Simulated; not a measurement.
Run report: NbH2, geometry relaxation

System: NbH2 (3 atoms in the cell).
Method: DFT PBE, scalar-relativistic, plane waves, PAW, no spin polarisation.

The structure derives from an entry of the Crystallography Open Database. Figures and captions count atoms from 1; the log counts them from 0 in places.

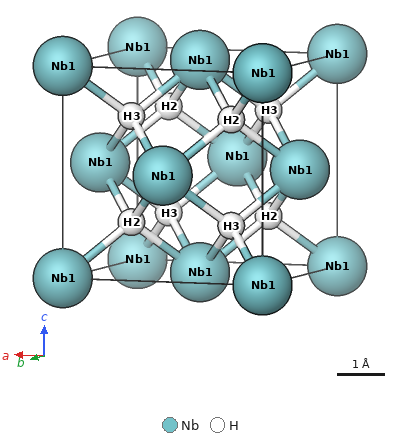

The input geometry (ball-and-stick view of the cell 4 times as large as that of the calculation, set on its symmetry axes, seen at an oblique angle; atoms are numbered from 1 in the order of the input). Near neighbours in the crystal (not all of them lie inside the picture): Nb has 8 H at 1.98 Å; H has 4 Nb at 1.98 Å.

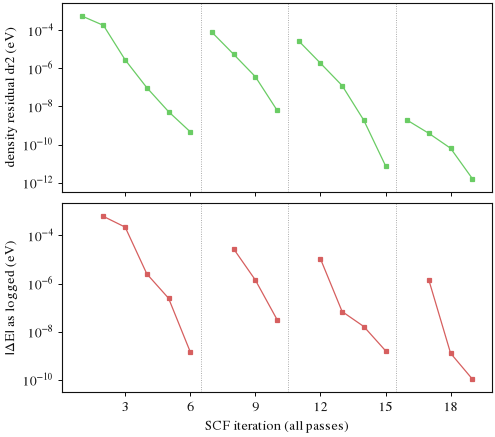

Convergence of the self-consistent field: density residual dr2 and size of the energy change against the SCF iteration. The dotted lines part the SCF passes of the relaxation: geometry steps, rejected trials and re-solves on a re-selected basis. The passes take 6, 4, 5 and 4 iterations.

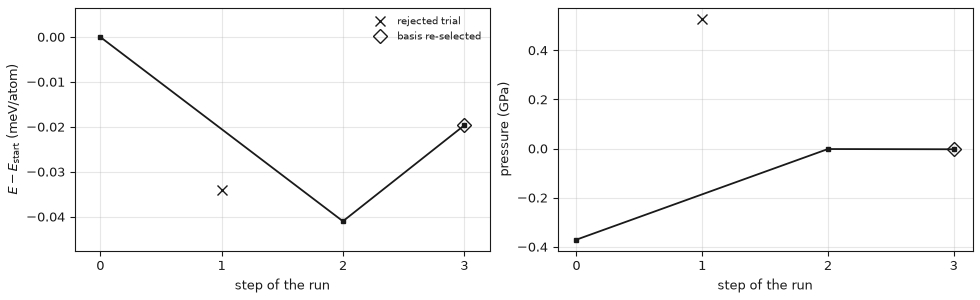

Progress of the relaxation, step by step (the first geometry is step 0 here and step 1 in the log). The atoms keep their places relative to the cell (all moves are under 0.005 Å). Cell: a = b = c 4.563 → 4.560 Å (−0.1 %). Volume −0.2 %. The space group stays Fm-3m (No. 225). The energy falls by next to nothing (0.0 meV per atom) in 2 geometry steps. All forces vanish by symmetry, so only the cell relaxes. The pressure goes from −0.37 to 0.00 GPa. The line search rejected the trial step at point 1 (counted from 0) and went back. A last SCF at the same geometry on a re-selected plane-wave basis shifts the energy by +0.0 meV per atom.

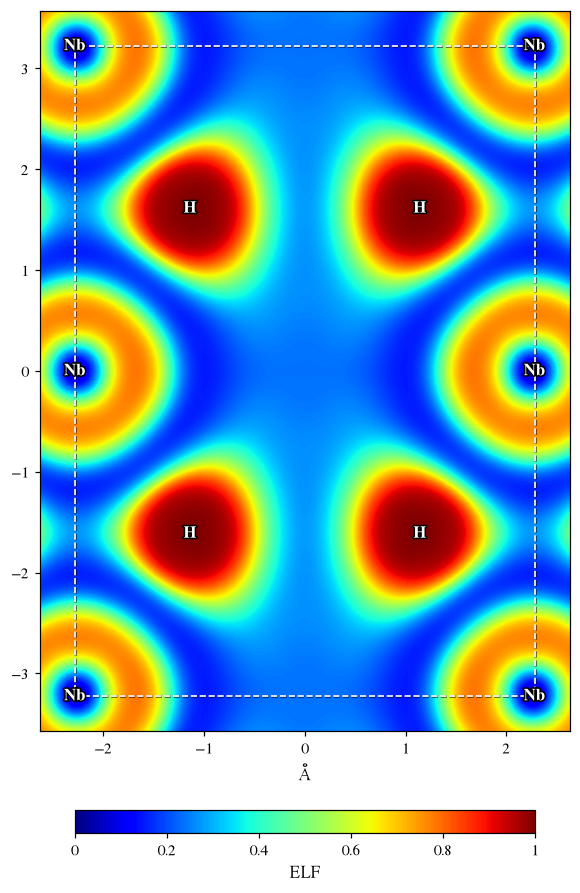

ELF on the (011) plane of the conventional cell. The section cuts through Nb and H sites. Nb–H (1.97 Å): the ELF climbs to about 1 towards the hydrogen, as it does in any bond to H. The strong features right at Nb lie inside the PAW spheres (semicore, d or f shells) and say nothing about bonding. The fields are those of the smooth PAW valence density.

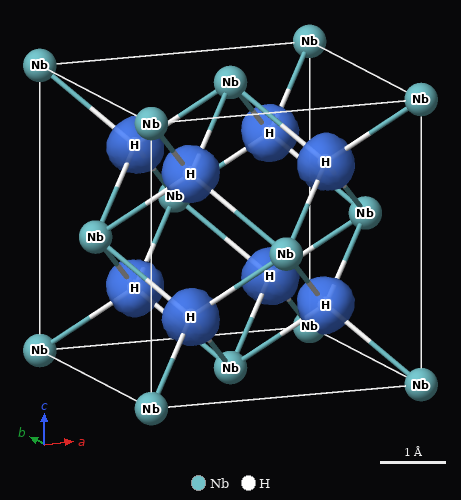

Isosurface of the electron localisation function at 0.9 (blue), seen slightly off an axis. Core shells and regions of very low density are left out. Sticks mark near contacts. The outline is the cell set on symmetry axes. Values along some short contacts: Nb–H (1.97 Å): the ELF climbs to about 1 towards the hydrogen.

The input and output of the run follow.

### Input
```yaml
crystal:
  lattice:
    - [0.0, 2.2815, 2.2815]
    - [2.2815, 0.0, 2.2815]
    - [2.2815, 2.2815, 0.0]
  atoms:
    - { symbol: Nb, position: [0.0, 0.0, 0.0] }
    - { symbol: H, position: [0.25, 0.25, 0.25] }
    - { symbol: H, position: [0.75, 0.75, 0.75] }
basis:
  ecutwfc: 420
kpoints:
  mp_grid: { grid: [16, 16, 16] }
hamiltonian:
  xc: pbe
scf:
  occupations: { method: gaussian, width: 0.1 }
output:
  forces: true
  stress: true
  eigenvalues: true
  write_density: true
  write_potential: true
  elf: true
  volumetric_format: npy
relax:
  adjacent_minimum: "off"
  f_tol: 0.005
  max_steps: 80
  cell: { stress_tol: 0.05 }
```

Command:
```bash
dft run input.yaml --threads 1 --pin off --max-ram 2560MiB --backend cpu --events-out ev --progress --plain --runs-dir out
```

### What the program printed
```
Engine: dft, x86_64-unknown-linux-gnu
Pseudopotentials: kind: paw
Pseudopotential: Nb, paw, valence charge 13, recommended cutoff 420 eV (normal), Nb.paw
Pseudopotential: H, paw, valence charge 1, recommended cutoff 420 eV (normal), H.paw
Functional definition: PBE
  parameter kappa = 0.804
  parameter beta = 0.06672455060314922
  exchange = pbe_x(kappa = kappa, mu = beta*pi^2/3)
  correlation = pbe_c(beta = beta)
Crystal: 3 atoms, lattice volume = 23.752 Å³
Basis set: ecut = 420 eV, 459 PW (Γ), exchange–correlation on 48×48×48 points (8 copies of the dense FFT grid, shifted against one another)
Bands: 12, of which v1, the nominal top of the filled ones, is band 8 counted from 1 (7 counted from 0)
Symmetry: 48 space group operations
Space group: Fm-3m (ITA 225), of the structure as read, at distance tolerance 2.9e-5 Å
k-points: 145 of 4096
Non-local potential: Nb, projectors of the file, l = 0: 3, l = 1: 2, l = 2: 2, l = 3: 1
Non-local potential: H, projectors of the file, l = 0: 2, l = 1: 1
PAW form: soft (Blöchl's): semilocal exchange-correlation on the pseudo side does not see the compensation charge
PAW one-centre angular grid: Nb, 590 points (default); XC on 64 Gauss nodes
PAW one-centre angular grid: H, 110 points (default); XC on 64 Gauss nodes
Initial density: superposition of atomic densities (neutral atoms: chi_scale 0, normalization atom), corrected by the library's trained network
Initial wavefunctions: pseudopotential atomic-orbital guess
Functional: x = pbe(κ = 0.804, μ = 0.2195149727645171), c = pbe(β = 0.06672455060314922)
SCF iter   1: F=—  HF=-4584.764045 eV  |F-HF|=—  |Δ(HF+E_count)|=         —  Δρ=1.83e-3  dr2=5.64e-4  ethr=1.77e-3  ⟨swp⟩=5.0  Hψ=9482  notcnv=0
preconditioner: auto → none  [metal: Δε(μ)=0.023 eV  Ē_g=8.756 eV  σ=0.100 eV  W_gap=0.13  n_scr=8 (ndim 8)  ℏωp=20.2 eV  f_vac=0.000  D(μ)=0.91/eV (n_scr^D=8)  sad-step TF]
SCF iter   2: F=—  HF=-4584.764665 eV  |F-HF|=—  |Δ(HF+E_count)|=   6.20e-4  Δρ=9.57e-4  dr2=1.81e-4  ethr=3.76e-6  ⟨swp⟩=2.4  Hψ=3538  notcnv=0
SCF iter   3: F=—  HF=-4584.764888 eV  |F-HF|=—  |Δ(HF+E_count)|=   2.23e-4  Δρ=1.58e-4  dr2=2.80e-6  ethr=1.21e-6  ⟨swp⟩=2.0  Hψ=1998  notcnv=0
SCF iter   4: F=—  HF=-4584.764886 eV  |F-HF|=—  |Δ(HF+E_count)|=   2.52e-6  Δρ=3.44e-5  dr2=9.65e-8  ethr=1.87e-8  ⟨swp⟩=2.2  Hψ=2399  notcnv=0
iter 5 did not close the SCF: its close was put off for the readings that it lacked (scf_convergence_deferred on its scf_iter line)
SCF iter   5: F=-4584.764886 eV  HF=-4584.764886 eV  |F-HF|=3.24e-9  |Δ(HF+E_count)|=   2.46e-7  Δρ=5.26e-6  dr2=5.34e-9  ethr=6.43e-10  ⟨swp⟩=2.5  Hψ=2634  notcnv=0
SCF iter   6: F=-4584.764886 eV  HF=-4584.764886 eV  |F-HF|=3.05e-10  |Δ(HF+E_count)|=   1.45e-9  Δρ=2.04e-6  dr2=4.67e-10  ethr=3.56e-11  ⟨swp⟩=5.2  Hψ=8585  notcnv=0
SCF 1 converged in 6 iterations: F = -4584.764886 eV  dr2 = 4.67e-10
  greatest PAW one-centre occupation: 0.998 electrons in one spin orbital (limit 2), on the Nb atom at site 0 (counted from 0), in its partial waves of l = 0
relax step   1: F+E_penalty+E_count = -4584.76488586 eV  Δ(F+E_penalty+E_count) = +0.000e0 eV  max|allowed force component| = 8.674e-19 eV/Å  Δτ_max = 0.0000 Å  P = -0.371 GPa  Ω = 23.752 Å³  (6 SCF iters, dr2 threshold 1.00e-7 eV, accepted)
Crystal: 3 atoms, lattice volume = 23.633 Å³
Initial density: handed on by an earlier stage of this run
Initial wavefunctions: those handed on with the density
iter 1 solved again at ethr=5.39e-7 eV; its pass at ethr=3.10e-3 eV (dr2=8.09e-5 eV) is discarded
SCF iter   1: F=—  HF=-4584.765017 eV  |F-HF|=—  |Δ(HF+E_count)|=         —  Δρ=6.39e-4  dr2=7.89e-5  ethr=5.39e-7  ⟨swp⟩=2.6  Hψ=10735  notcnv=0
preconditioner: auto → none  [metal: Δε(μ)=0.022 eV  Ē_g=8.803 eV  σ=0.100 eV  W_gap=0.13  n_scr=8 (ndim 8)  ℏωp=20.2 eV  f_vac=0.000  D(μ)=0.90/eV (n_scr^D=8)]
SCF iter   2: F=—  HF=-4584.764989 eV  |F-HF|=—  |Δ(HF+E_count)|=   2.78e-5  Δρ=1.96e-4  dr2=5.50e-6  ethr=5.26e-7  ⟨swp⟩=2.2  Hψ=2250  notcnv=0
SCF iter   3: F=—  HF=-4584.764988 eV  |F-HF|=—  |Δ(HF+E_count)|=   1.41e-6  Δρ=5.11e-5  dr2=3.67e-7  ethr=3.66e-8  ⟨swp⟩=2.4  Hψ=2834  notcnv=0
SCF iter   4: F=-4584.764988 eV  HF=-4584.764988 eV  |F-HF|=4.80e-9  |Δ(HF+E_count)|=   3.20e-8  Δρ=9.01e-6  dr2=6.38e-9  ethr=2.00e-9  ⟨swp⟩=8.0  Hψ=9439  notcnv=0
SCF 2 converged in 4 iterations: F = -4584.764988 eV  dr2 = 6.38e-9
relax step   2: F+E_penalty+E_count = -4584.76498769 eV  Δ(F+E_penalty+E_count) = -1.018e-4 eV  max|allowed force component| = 2.108e-18 eV/Å  Δτ_max = 0.0000 Å  P = +0.529 GPa  Ω = 23.633 Å³  energy of the carried Pulay correction = +1.592e-4 eV  (4 SCF iters, dr2 threshold 3.00e-7 eV, rejected (line search))
Crystal: 3 atoms, lattice volume = 23.702 Å³
iter 1 solved again at ethr=1.87e-7 eV; its pass at ethr=3.10e-3 eV (dr2=2.81e-5 eV) is discarded
SCF iter   1: F=—  HF=-4584.765020 eV  |F-HF|=—  |Δ(HF+E_count)|=         —  Δρ=3.76e-4  dr2=2.75e-5  ethr=1.87e-7  ⟨swp⟩=2.6  Hψ=10806  notcnv=0
preconditioner: auto → none  [metal: Δε(μ)=0.023 eV  Ē_g=8.775 eV  σ=0.100 eV  W_gap=0.13  n_scr=8 (ndim 8)  ℏωp=20.2 eV  f_vac=0.000  D(μ)=0.91/eV (n_scr^D=8)]
SCF iter   2: F=—  HF=-4584.765009 eV  |F-HF|=—  |Δ(HF+E_count)|=   1.08e-5  Δρ=1.14e-4  dr2=1.88e-6  ethr=1.83e-7  ⟨swp⟩=2.2  Hψ=2250  notcnv=0
SCF iter   3: F=—  HF=-4584.765009 eV  |F-HF|=—  |Δ(HF+E_count)|=   6.88e-8  Δρ=2.93e-5  dr2=1.25e-7  ethr=1.26e-8  ⟨swp⟩=2.5  Hψ=2839  notcnv=0
SCF iter   4: F=—  HF=-4584.765009 eV  |F-HF|=—  |Δ(HF+E_count)|=   1.64e-8  Δρ=4.79e-6  dr2=1.88e-9  ethr=8.32e-10  ⟨swp⟩=2.0  Hψ=1973  notcnv=0
SCF iter   5: F=-4584.765009 eV  HF=-4584.765009 eV  |F-HF|=4.55e-12  |Δ(HF+E_count)|=   1.62e-9  Δρ=2.74e-7  dr2=7.74e-12  ethr=1.00e-12  ⟨swp⟩=4.2  Hψ=8391  notcnv=0
SCF 3 converged in 5 iterations: F = -4584.765009 eV  dr2 = 7.74e-12
relax step   3: F+E_penalty+E_count = -4584.76500865 eV  Δ(F+E_penalty+E_count) = -1.228e-4 eV  max|allowed force component| = 2.349e-18 eV/Å  Δτ_max = 0.0000 Å  P = -0.002 GPa  Ω = 23.702 Å³  energy of the carried Pulay correction = +6.567e-5 eV  (5 SCF iters, accepted)
Initial wavefunctions: pseudopotential atomic-orbital guess (no wavefunctions were taken with the density)
iter 1 solved again at ethr=1.95e-8 eV; its pass at ethr=3.10e-3 eV (dr2=2.92e-6 eV) is discarded
SCF iter   1: F=—  HF=-4584.764946 eV  |F-HF|=—  |Δ(HF+E_count)|=         —  Δρ=7.73e-6  dr2=1.90e-9  ethr=1.95e-8  ⟨swp⟩=3.1  Hψ=14404  notcnv=0
preconditioner: auto → none  [metal: Δε(μ)=0.022 eV  Ē_g=8.777 eV  σ=0.100 eV  W_gap=0.13  n_scr=8 (ndim 8)  ℏωp=20.2 eV  f_vac=0.000  D(μ)=0.91/eV (n_scr^D=8)]
SCF iter   2: F=—  HF=-4584.764945 eV  |F-HF|=—  |Δ(HF+E_count)|=   1.38e-6  Δρ=3.66e-6  dr2=3.86e-10  ethr=1.26e-11  ⟨swp⟩=2.1  Hψ=2871  notcnv=0
SCF iter   3: F=—  HF=-4584.764945 eV  |F-HF|=—  |Δ(HF+E_count)|=   1.27e-9  Δρ=1.13e-6  dr2=6.38e-11  ethr=2.57e-12  ⟨swp⟩=2.0  Hψ=2258  notcnv=0
SCF iter   4: F=-4584.764945 eV  HF=-4584.764945 eV  |F-HF|=9.09e-13  |Δ(HF+E_count)|=  1.08e-10  Δρ=1.45e-7  dr2=1.64e-12  ethr=1.00e-12  ⟨swp⟩=5.4  Hψ=6673  notcnv=0
SCF 4 converged in 4 iterations: F = -4584.764945 eV  dr2 = 1.64e-12
relax step   4: F+E_penalty+E_count = -4584.76494465 eV  Δ(F+E_penalty+E_count) = +6.400e-5 eV  max|allowed force component| = 3.180e-18 eV/Å  Δτ_max = 0.0000 Å  P = -0.003 GPa  Ω = 23.702 Å³  stress off target by 2.63e-3 GPa  SCF on the basis re-selected at this cell (its energy is not comparable with the rows above)  (4 SCF iters)
basis re-selected at this cell: Δ(F+E_penalty+E_count) = +6.400e-5 eV, ΔP = -0.001 GPa vs the last step (what re-selecting the basis moved, of the pressure what is left beyond the Pulay correction that the steps carried, after the strain that the cell walked since its last selection, with what the two solves' SCF thresholds leave and, on support functions, any second-order correction that the steps lacked; it is no measure of the basis error at this ecutwfc). This SCF's stress stands 2.63e-3 GPa from its target on what of the cell is left free (relax.cell.stress_tol is 5.00e-2 GPa) and its largest allowed force component is 3.18e-18 eV/Å (relax.f_tol is 5.00e-3 eV/Å): within both
SCF converged after 4 iterations
Free energy (F): -4584.764945 eV
Harris-Foulkes:  -4584.764945 eV  (|F-HF|=9.09e-13)
Internal energy: -4584.760409 eV  (E = F + TS)
E sigma→0 (E₀):  -4584.762677 eV
Entropy (-TS):   -0.004536 eV (-1.512 meV/atom)
Fermi energy:    15.206255 eV
--- Per-component energies (eV) ---
  E_band       = -103.963334
  E_kinetic    = 423.492834
  E_local      = -805.403587  (includes V_loc(G=0)·N_el)
  E_nonlocal   = 122.381305
  E_hartree    = 250.859499
  E_xc         = -194.558416
  E_vxc        = -237.714917  (∫ρ·V_xc dr)
  E_paw        = -3074.323147  (= ΣΔE_a)
  E_vpaw       = -108.435480  (= ΣTr[D̂ρ^β])
  E_aug_tail   = -0.002458  (compensation charges beyond the density's cutoff)
  E_ewald      = -1307.206438
  E_smearing   = -0.004536  (= −TS)
  E_closure    = -0.000000  (closes the sum)
  Σ components = -4584.764945   (vs F -4584.764945, Δ=0.00e0)
--- Forces (eV/Å), atoms counted from 1 ---
  atom   1  Nb    -0.00000000     0.00000000     0.00000000
  atom   2  H     -0.00000000     0.00000000    -0.00000000
  atom   3  H      0.00000000     0.00000000     0.00000000
  max |Σ_I F_I| component: 8.67e-19 eV/Å
--- Stress (GPa, compression-positive) ---
       -0.002633      -0.000000      -0.000000
       -0.000000      -0.002633      -0.000000
       -0.000000      -0.000000      -0.002633
  P = ⅓ Tr σ = -0.0026 GPa (-0.026 kbar)
--- Band table (eV; the first three rows and the last of 145) ---
  k-point 0: bands = ["-40.2264", "-16.0049", "-16.0049", "-16.0049", "4.4811", "13.8406", "13.8406", "13.8406", "13.9510", "16.4428", "16.4428", "27.3792"]
  k-point 1: bands = ["-40.2232", "-16.0324", "-16.0082", "-16.0082", "4.5881", "12.6643", "13.8957", "13.8957", "15.2567", "16.3962", "16.3962", "26.3764"]
  k-point 2: bands = ["-40.2140", "-16.1100", "-16.0177", "-16.0177", "4.8956", "11.6019", "14.0393", "14.0393", "16.2949", "16.2949", "16.6940", "25.1554"]
  k-point 144: bands = ["-40.1126", "-16.4576", "-16.4576", "-16.2402", "8.7257", "8.7257", "12.0265", "15.5210", "18.0594", "20.0381", "20.0381", "21.6792"]
--- Relaxed structure (3 steps of the walk, 2 accepted, 1 SCFs on fresh bases) ---
  F+E_penalty+E_count = -4584.76494465 eV   max|allowed force component| = 3.180e-18 eV/Å   (the final SCF, on the basis selected at the relaxed cell)
  cell:  # Å, volume = 23.7024 Å³
    - [-2.547686016447794e-35, 2.2799277294326328, 2.2799277294326328]
    - [2.2799277294326328, 1.5286116098686767e-34, 2.2799277294326328]
    - [2.2799277294326328, 2.2799277294326328, 3.311991821382133e-34]
  atoms:
    - { symbol: Nb, position: [1.0495323755080798e-34, -2.0570220865291563e-35, -9.319228304071811e-35] }
    - { symbol: H, position: [0.24999999999999997, 0.24999999999999997, 0.24999999999999997] }
    - { symbol: H, position: [0.75, 0.75, 0.75] }
```

### Trajectory as extended XYZ (Å, eV, eV/Å), 4 frames, from step=1 to step=4
```
3
Lattice="0.0000 2.2815 2.2815 2.2815 0.0000 2.2815 2.2815 2.2815 0.0000" Properties=species:S:1:pos:R:3:forces:R:3 step=1 energy=-4584.76489 pressure_GPa=-0.37
Nb    0.0000    0.0000    0.0000    0.0000   0.0000   0.0000
H     1.1407    1.1407    1.1407    0.0000   0.0000   0.0000
H     3.4223    3.4223    3.4223    0.0000   0.0000   0.0000
3
Lattice="0.0000 2.2777 2.2777 2.2777 0.0000 2.2777 2.2777 2.2777 0.0000" Properties=species:S:1:pos:R:3:forces:R:3 step=2 energy=-4584.76499 pressure_GPa=0.53 accepted=F
Nb    0.0000    0.0000    0.0000    0.0000   0.0000   0.0000
H     1.1388    1.1388    1.1388    0.0000   0.0000   0.0000
H     3.4165    3.4165    3.4165    0.0000   0.0000   0.0000
3
Lattice="0.0000 2.2799 2.2799 2.2799 0.0000 2.2799 2.2799 2.2799 0.0000" Properties=species:S:1:pos:R:3:forces:R:3 step=3 energy=-4584.76501 pressure_GPa=-0.00
Nb    0.0000    0.0000    0.0000    0.0000   0.0000   0.0000
H     1.1400    1.1400    1.1400    0.0000   0.0000   0.0000
H     3.4199    3.4199    3.4199    0.0000   0.0000   0.0000
3
Lattice="0.0000 2.2799 2.2799 2.2799 0.0000 2.2799 2.2799 2.2799 0.0000" Properties=species:S:1:pos:R:3:forces:R:3 step=4 energy=-4584.76494 pressure_GPa=-0.00
Nb    0.0000    0.0000    0.0000    0.0000   0.0000   0.0000
H     1.1400    1.1400    1.1400    0.0000   0.0000   0.0000
H     3.4199    3.4199    3.4199    0.0000   0.0000   0.0000
```

### Results in brief

- outcome: converged
- space group (tolerance 0.01 Å): Fm-3m (225)
- electrons treated: 15
- free energy: −4584.7649 eV
- Fermi energy: 15.206 eV
- gap on the k-point mesh: none (metallic)
- pressure: 0.00 GPa
- final volume: 23.70 Å³
- largest force (length of the vector) at the end: under 0.001 eV/Å
- final cell: a = 3.224 Å, b = 3.224 Å, c = 3.224 Å, α = 60.00°, β = 60.00°, γ = 60.00°
- hardware: 1 thread of Intel Xeon @ 2.90GHz (Ice Lake), 128 GiB of memory available, shared host
- wall time: 12 s
- peak memory: 0.48 GiB
